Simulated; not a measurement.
# CaF2: a jump into a vacancy on the Ca sites, part 3 of 4

The task, for CaF2: estimate the barrier for vacancy migration on the Ca sites.

DFT PBE, scalar-relativistic, plane waves, PAW. The steps go on from the part before.

## Step 5: Relaxing the state after the jump

Input file input.yaml:

```yaml
crystal:
  lattice:
    - [0.0, 5.5104366697, -5.5104366697]
    - [-5.5104366697, 0.0, -5.5104366697]
    - [-5.5104366697, 5.5104366697, 0.0]
  atoms:
    - { symbol: Ca, position: [-0.5, 1.0, 0.5] }
    - { symbol: Ca, position: [0.5, 0.5, 0.5] }
    - { symbol: Ca, position: [0.0, 0.5, 0.5] }
    - { symbol: Ca, position: [0.5, 0.0, 0.0] }
    - { symbol: Ca, position: [0.0, 1.0, 0.0] }
    - { symbol: Ca, position: [0.5, 0.5, 0.0] }
    - { symbol: Ca, position: [0.0, 0.5, 0.0] }
    - { symbol: F, position: [0.625, 0.125, 0.125] }
    - { symbol: F, position: [0.125, 0.125, 0.125] }
    - { symbol: F, position: [0.625, 0.625, 0.125] }
    - { symbol: F, position: [0.125, 0.625, 0.125] }
    - { symbol: F, position: [0.625, 0.125, 0.625] }
    - { symbol: F, position: [0.125, 0.125, 0.625] }
    - { symbol: F, position: [0.625, 0.625, 0.625] }
    - { symbol: F, position: [0.125, 0.625, 0.625] }
    - { symbol: F, position: [0.875, 0.375, 0.375] }
    - { symbol: F, position: [0.375, 0.375, 0.375] }
    - { symbol: F, position: [0.875, 0.875, 0.375] }
    - { symbol: F, position: [0.375, 0.875, 0.375] }
    - { symbol: F, position: [0.875, 0.375, 0.875] }
    - { symbol: F, position: [0.375, 0.375, 0.875] }
    - { symbol: F, position: [0.875, 0.875, 0.875] }
    - { symbol: F, position: [0.375, 0.875, 0.875] }
total_charge: -2
basis:
  ecutwfc: 420
kpoints:
  mp_grid: { grid: [4, 4, 4] }
hamiltonian:
  xc: pbe
scf:
  occupations: { method: gaussian, width: 0.05 }
output:
  forces: true
  stress: true
  eigenvalues: true
  write_density: true
  write_potential: true
  elf: true
  volumetric_format: npy
relax:
  adjacent_minimum: "off"
  f_tol: 0.02
  max_steps: 50
```

Command:

```console
$ dft run input.yaml --threads 4 --pin off --max-ram 9216MiB --backend cpu --events-out ev --progress --plain --runs-dir out
```

Log:

```text
Warning: output.stress: scf.convergence.dr2_threshold = 1e-7 eV (the SCF's general default) is looser than the 2.3e-9 eV advised for a printed stress (1e-10 eV for each atom of the cell: 23). What an SCF threshold leaves in a stress goes as its square root, and in the free energy as the threshold itself, and one threshold admits the most on a small cell: of the crystals measured, under no hybrid functional and no lock of the moments, on runs that ended without the residual-converged pass, on stresses that held no estimate of that error, the worst erred by over 100 MPa in a component at 1e-7 eV an atom and by under 5 at 1e-10. Every solve of this run answers to scf.convergence.dr2_threshold, and the tensor of one is reported: a single SCF on the reported geometry and on this run's grids (its basis.xc_grid and basis.ecutrho_ratio typed), with scf.convergence.dr2_threshold at 2.3e-9 eV or tighter, prints it and tightens no other solve. Else set scf.convergence.dr2_threshold to 2.3e-9 eV or tighter. The threshold is an SCF's pass mark: one that does not reach it within its budget of iterations ends unconverged, or closes short of it on a stop that the run arms, and scf.convergence.dr2_threshold's page says what that costs each kind of run
Warning: RAYON_NUM_THREADS=4 ignored (pool sized by the plan → 4); use --threads N
Engine: dft, aarch64-unknown-linux-gnu
Pseudopotentials: kind: paw
Pseudopotential: Ca, paw, valence charge 10, recommended cutoff 420 eV (normal), Ca.paw
Pseudopotential: F, paw, valence charge 7, recommended cutoff 420 eV (normal), F.paw
Functional definition: PBE
  parameter kappa = 0.804
  parameter beta = 0.06672455060314922
  exchange = pbe_x(kappa = kappa, mu = beta*pi^2/3)
  correlation = pbe_c(beta = beta)
Crystal: 23 atoms, lattice volume = 334.648 Å³
Basis set: ecut = 420 eV, 6567 PW (Γ), exchange–correlation on 108×108×108 points (8 copies of the dense FFT grid, shifted against one another)
Bands: 115, of which v1, the nominal top of the filled ones, is band 92 counted from 1 (91 counted from 0)
Symmetry: 48 space group operations
Space group: Fm-3m (ITA 225), of the structure as read, at distance tolerance 6.9e-5 Å
k-points: 8 of 64
Non-local potential: Ca, projectors of the file, l = 0: 3, l = 1: 2, l = 2: 2
Non-local potential: F, projectors of the file, l = 0: 2, l = 1: 2, l = 2: 1
PAW form: soft (Blöchl's): semilocal exchange-correlation on the pseudo side does not see the compensation charge
PAW one-centre angular grid: Ca, 110 points (default); XC on 64 Gauss nodes
PAW one-centre angular grid: F, 110 points (default); XC on 64 Gauss nodes
Initial density: superposition of atomic densities (neutral atoms scaled as one to the charged cell's electrons: chi_scale 0, normalization atom), corrected by the library's trained network
Initial wavefunctions: pseudopotential atomic-orbital guess
Functional: x = pbe(κ = 0.804, μ = 0.2195149727645171), c = pbe(β = 0.06672455060314922)
SCF iter   1: F=—  HF=-25683.739177 eV  |F-HF|=—  |Δ(HF+E_count)|=         —  Δρ=2.77e-2  dr2=2.27e0  ethr=1.77e-3  ⟨swp⟩=8.9  Hψ=4502  notcnv=0  defer=7
preconditioner: auto → Resta (q_TF=auto, 2.469 Å⁻¹)  ε∞=3.3  [insulator: Δε(μ)=6.601 eV  Ē_g=17.556 eV  σ=0.050 eV  W_gap=1.00  n_scr=64 (ndim 8)  ℏωp=26.5 eV  f_vac=0.146  D(μ)=0.00/eV (n_scr^D=0)  ε∞_Penn≈3.3]
SCF iter   2: F=—  HF=-25683.010364 eV  |F-HF|=—  |Δ(HF+E_count)|=   7.29e-1  Δρ=9.79e-3  dr2=4.00e-1  ethr=1.24e-3  ⟨swp⟩=2.8  Hψ=1691  notcnv=0  defer=136
SCF iter   3: F=—  HF=-25682.869174 eV  |F-HF|=—  |Δ(HF+E_count)|=   1.41e-1  Δρ=3.90e-3  dr2=1.16e-1  ethr=2.17e-4  ⟨swp⟩=3.0  Hψ=1255  notcnv=0  defer=136
SCF iter   4: F=—  HF=-25682.820549 eV  |F-HF|=—  |Δ(HF+E_count)|=   4.86e-2  Δρ=1.49e-3  dr2=8.54e-3  ethr=6.31e-5  ⟨swp⟩=3.0  Hψ=1588  notcnv=0  defer=136
SCF iter   5: F=—  HF=-25682.816941 eV  |F-HF|=—  |Δ(HF+E_count)|=   3.61e-3  Δρ=1.01e-3  dr2=1.97e-3  ethr=4.64e-6  ⟨swp⟩=2.0  Hψ=1680  notcnv=0  defer=136
SCF iter   6: F=—  HF=-25682.816588 eV  |F-HF|=—  |Δ(HF+E_count)|=   3.54e-4  Δρ=2.46e-4  dr2=1.96e-4  ethr=1.07e-6  ⟨swp⟩=2.0  Hψ=1397  notcnv=0  defer=136
SCF iter   7: F=—  HF=-25682.816680 eV  |F-HF|=—  |Δ(HF+E_count)|=   9.21e-5  Δρ=5.24e-5  dr2=1.23e-5  ethr=1.06e-7  ⟨swp⟩=2.0  Hψ=1347  notcnv=0  defer=136
SCF iter   8: F=-25682.816695 eV  HF=-25682.816694 eV  |F-HF|=6.06e-7  |Δ(HF+E_count)|=   1.43e-5  Δρ=7.61e-6  dr2=3.44e-7  ethr=5.43e-9  ⟨swp⟩=20.0  Hψ=8775  notcnv=0
SCF 1 converged in 8 iterations: F = -25682.816695 eV  dr2 = 3.44e-7
relax step   1: F+E_penalty+E_count = -25682.81669466 eV  Δ(F+E_penalty+E_count) = +0.000e0 eV  max|allowed force component| = 6.581e-1 eV/Å  Δτ_max = 0.0000 Å  (8 SCF iters, dr2 threshold 1.00e-5 eV, accepted)
[... 12 lines left out ...]
relax step   2: F+E_penalty+E_count = -25683.90470532 eV  Δ(F+E_penalty+E_count) = -1.088e0 eV  max|allowed force component| = 1.615e-1 eV/Å  Δτ_max = 0.1949 Å  (7 SCF iters, dr2 threshold 2.71e-5 eV, accepted)
[... 8 lines left out ...]
relax step   3: F+E_penalty+E_count = -25683.96471066 eV  Δ(F+E_penalty+E_count) = -6.001e-2 eV  max|allowed force component| = 1.130e-2 eV/Å  Δτ_max = 0.0363 Å  (6 SCF iters, dr2 threshold 1.63e-6 eV, accepted)
[... 6 lines left out ...]
relax step   4: F+E_penalty+E_count = -25683.96471075 eV  Δ(F+E_penalty+E_count) = -8.509e-8 eV  max|allowed force component| = 1.128e-2 eV/Å  Δτ_max = 0.0000 Å  (3 SCF iters, accepted)
SCF converged after 3 iterations
Free energy (F): -25683.964711 eV
Harris-Foulkes:  -25683.964711 eV  (|F-HF|=1.98e-8)
Internal energy: -25683.964711 eV  (E = F + TS)
E sigma→0 (E₀):  -25683.964711 eV
Fermi energy:    5.808657 eV
--- Per-component energies (eV) ---
  E_band       = -1570.394990
  E_kinetic    = 5292.099859
  E_local      = -15262.120260  (includes V_loc(G=0)·N_el)
  E_nonlocal   = 1621.883281
  E_hartree    = 5582.555745
  E_xc         = -2267.812832
  E_vxc        = -2874.116077  (∫ρ·V_xc dr)
  E_paw        = -9220.909181  (= ΣΔE_a)
  E_vpaw       = -1513.279513  (= ΣTr[D̂ρ^β])
  E_aug_tail   = 0.032921  (compensation charges beyond the density's cutoff)
  E_ewald      = -11429.694245
  E_smearing   = -0.000000  (= −TS)
  E_closure    = 0.000000  (closes the sum)
  E_deformation_potential = -26.765866  (in the stress; not in F)
  Σ components = -25683.964711   (vs F -25683.964711, Δ=0.00e0)
--- Forces (eV/Å), atoms counted from 1 ---
  atom   1  Ca    -0.00000000     0.00000000    -0.00000000
  atom   2  Ca    -0.00000000    -0.00000000    -0.00000000
  atom   3  Ca    -0.00000000    -0.00000000    -0.00000000
  atom   4  Ca    -0.00000000    -0.00000000     0.00000000
  atom   5  Ca    -0.00000000     0.00000000    -0.00000000
  atom   6  Ca    -0.00000000    -0.00000000     0.00000000
  atom   7  Ca    -0.00000000     0.00000000     0.00000000
  atom   8  F     -0.00155731    -0.00155731    -0.00155731
  atom   9  F      0.01128430    -0.01128430    -0.01128430
  atom  10  F      0.00155731    -0.00155731     0.00155731
  atom  11  F      0.00155731     0.00155731    -0.00155731
  atom  12  F     -0.01128430    -0.01128430     0.01128430
  atom  13  F     -0.01128430     0.01128430    -0.01128430
  atom  14  F     -0.00155731     0.00155731     0.00155731
  atom  15  F      0.01128430     0.01128430     0.01128430
  atom  16  F     -0.01128430    -0.01128430    -0.01128430
  atom  17  F      0.00155731    -0.00155731    -0.00155731
  atom  18  F      0.01128430    -0.01128430     0.01128430
  atom  19  F      0.01128430     0.01128430    -0.01128430
  atom  20  F     -0.00155731    -0.00155731     0.00155731
  atom  21  F     -0.00155731     0.00155731    -0.00155731
  atom  22  F     -0.01128430     0.01128430     0.01128430
  atom  23  F      0.00155731     0.00155731     0.00155731
  max |Σ_I F_I| component: 2.60e-18 eV/Å
--- Stress (GPa, compression-positive) ---
       -2.283059       0.000000       0.000000
       -0.000000      -2.283059      -0.000000
        0.000000       0.000000      -2.283059
  P = ⅓ Tr σ = -2.2831 GPa (-22.831 kbar)
--- Band table (eV; the first three rows and the last of 8) ---
  k-point 0: bands = ["-34.2076", "-34.1862", "-34.1862", "-34.1862", "-34.1761", "-34.1761", "-34.0187", "-18.2781", "-18.2781", "-18.2781", "-18.0360", "-17.9470", "-17.6503", "-17.6503", "-17.6503", "-17.6141", "-17.6141", "-17.6141", "-17.1035", "-17.0568", "-17.0568", "-17.0568", "-17.0065", "-15.2552", "-15.2552", "-15.2552", "-15.1822", "-15.1822", "-15.1822", "-15.1767", "-15.1767", "-15.1767", "-15.1626", "-15.1626", "-15.1336", "-15.1336", "-15.1336", "-14.5934", "-14.5934", "-14.5934", "-14.4359", "-14.4022", "-14.4022", "-14.4022", "-0.6330", "-0.6330", "-0.4954", "-0.1087", "-0.1087", "-0.1087", "0.3479", "0.3479", "0.3479", "0.3953", "0.3953", "0.3953", "0.4813", "0.4813", "0.4813", "0.7564", "0.7564", "0.7564", "0.8777", "0.9328", "0.9328", "0.9328", "0.9535", "0.9535", "1.1470", "1.1470", "1.1470", "1.1522", "1.1522", "1.2692", "1.5775", "1.5775", "1.5775", "1.6029", "1.6029", "1.6029", "1.7223", "1.7223", "1.7223", "2.0040", "2.0040", "2.0040", "2.0695", "2.0695", "2.0695", "2.1321", "2.1321", "2.3183", "9.2990", "10.1598", "10.1598", "10.6191", "11.1729", "11.1729", "11.1904", "11.1904", "11.1904", "11.2966", "11.2966", "11.2966", "11.4094", "11.4094", "11.4094", "11.5743", "11.6469", "11.6469", "11.8617", "12.0286", "12.0286", "12.0286", "12.5034"]
[... 3 lines left out ...]
--- Relaxed structure (4 steps of the walk, 4 accepted, 0 SCFs on fresh bases) ---
  F+E_penalty+E_count = -25683.96471075 eV   max|allowed force component| = 1.128e-2 eV/Å
  atoms:
    - { symbol: Ca, position: [-0.5, 1.0, 0.5] }
    - { symbol: Ca, position: [0.5, 0.5, 0.5] }
    - { symbol: Ca, position: [0.0, 0.5, 0.5] }
    - { symbol: Ca, position: [0.5, 0.0, 0.0] }
    - { symbol: Ca, position: [0.0, 1.0, 0.0] }
    - { symbol: Ca, position: [0.5, 0.5, 0.0] }
    - { symbol: Ca, position: [0.0, 0.5, 0.0] }
    - { symbol: F, position: [0.6210401169537649, 0.13687964913870515, 0.12104011695376493] }
    - { symbol: F, position: [0.1371141337723168, 0.1371141337723168, 0.08865759868304962] }
    - { symbol: F, position: [0.6210401169537649, 0.6210401169537649, 0.12104011695376504] }
    - { symbol: F, position: [0.13687964913870515, 0.6210401169537649, 0.12104011695376493] }
    - { symbol: F, position: [0.5886575986830496, 0.1371141337723169, 0.6371141337723167] }
    - { symbol: F, position: [0.1371141337723168, 0.1371141337723168, 0.637114133772317] }
    - { symbol: F, position: [0.6210401169537649, 0.6210401169537649, 0.6368796491387052] }
    - { symbol: F, position: [0.1371141337723169, 0.5886575986830496, 0.6371141337723167] }
    - { symbol: F, position: [0.8628858662276833, 0.41134240131695043, 0.36288586622768315] }
    - { symbol: F, position: [0.37895988304623507, 0.37895988304623507, 0.3631203508612949] }
    - { symbol: F, position: [0.8628858662276832, 0.8628858662276832, 0.3628858662276834] }
    - { symbol: F, position: [0.41134240131695043, 0.8628858662276833, 0.36288586622768315] }
    - { symbol: F, position: [0.863120350861295, 0.37895988304623507, 0.878959883046235] }
    - { symbol: F, position: [0.37895988304623507, 0.37895988304623507, 0.8789598830462351] }
    - { symbol: F, position: [0.8628858662276832, 0.8628858662276832, 0.9113424013169508] }
    - { symbol: F, position: [0.37895988304623507, 0.863120350861295, 0.878959883046235] }
```

Run time: 33 s. Hardware: 4 threads of Arm Neoverse V1, shared host; peak memory 1.1 GiB.

Relaxation path:

```csv
step,E - E(step 1) (eV/cell),largest force component (eV/Å)
1,0.0000,0.6581
2,-1.0880,0.1615
3,-1.1480,0.0113
4,-1.1480,0.0113
```

Step 1 is the start.

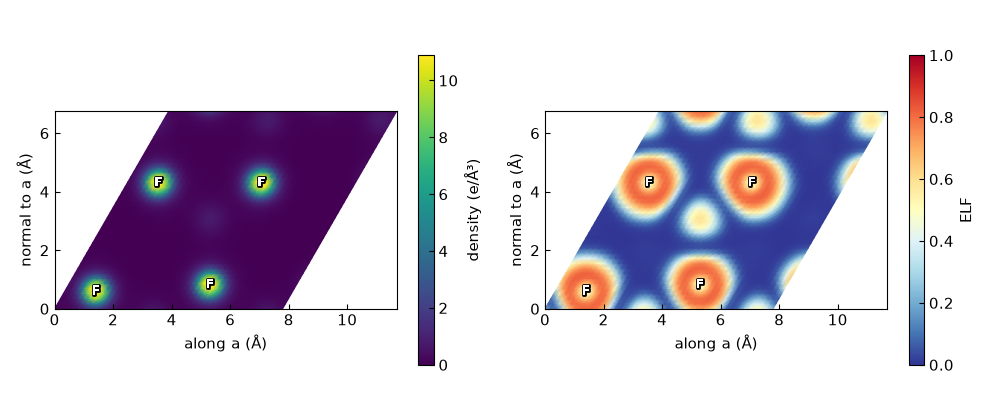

Density (left) and ELF (right) in a lattice plane of the grid's cell (edges 7.79 and 7.79 Å, at 0.137 of the third edge), which holds F. Only atoms in the plane are labelled; the density scale stops at 10.89 e/Å³. Both are smooth fields of the valence electrons: close to the nuclei they are not physical.

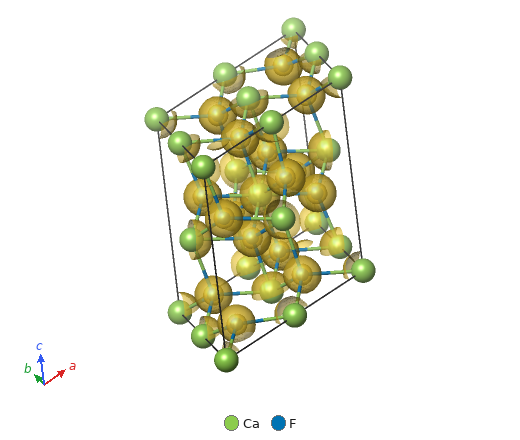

Surface of ELF = 0.77, drawn in one cell.

The highest ELF values outside the cores: 0.83 in the shell around F, 0.6 Å from F.

(Part 3 of 4 ends here.)
